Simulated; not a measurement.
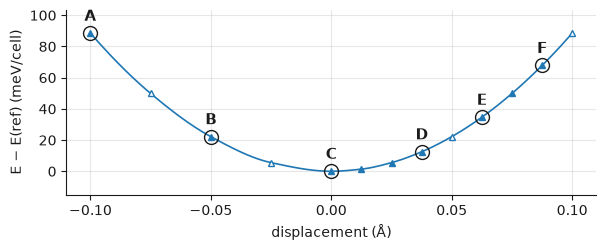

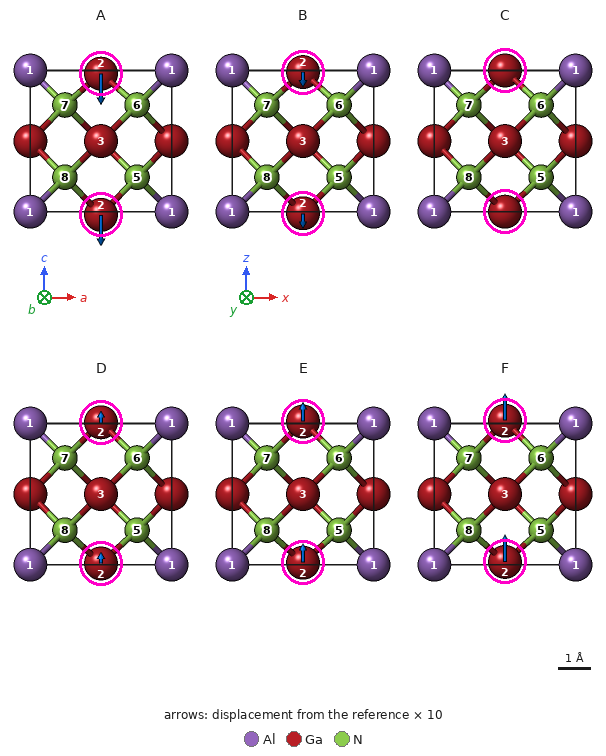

Crystalline AlGa₃N₄ (P-43m): a Ga atom (one in each cell of 8 atoms) is moved along Cartesian [0 0 1], all else fixed. The lettered frames are marked on the plot. Hollow markers are points alike by symmetry, not computed again. A ball-and-stick model of the cell of the calculation, seen along the b axis. The ringed atoms are those of the scanned coordinate. Blue arrows: displacements from the reference.

These are results of an electronic-structure code, DFT r2SCAN, scalar-relativistic, plane waves, PAW, not measurements. (plane-wave cutoff 500 eV; k-point mesh 6 × 6 × 6; occupations gaussian; smearing width 0.05 eV; no spin polarisation). Energies (free energies at the smearing named) are counted from the cell as listed in its source, which wasn't relaxed.

**Describe the profile.**

Of the computed points the lowest is at the displacement 0.00 Å, 0.0 meV/cell. The end points stand at 88.5 meV/cell (−0.10 Å) and 88.5 meV/cell (0.10 Å). A fit over the points gives a curvature at zero of about 18 eV/Å². The well is symmetric. The distortion takes the space group from P-43m to Cmm2.

Run times: 9 of the runs behind this (r2SCAN single point; inputs of 8 atoms) took 7.9 to 27 s of wall time each (median 21 s), on 2 threads of Arm Neoverse V2. Launch command: `dft run input.yaml --threads 2 --pin off --max-ram 5120MiB --backend cpu --events-out ev --progress --plain --runs-dir out`. The hosts were shared with other jobs. The program was a development build.
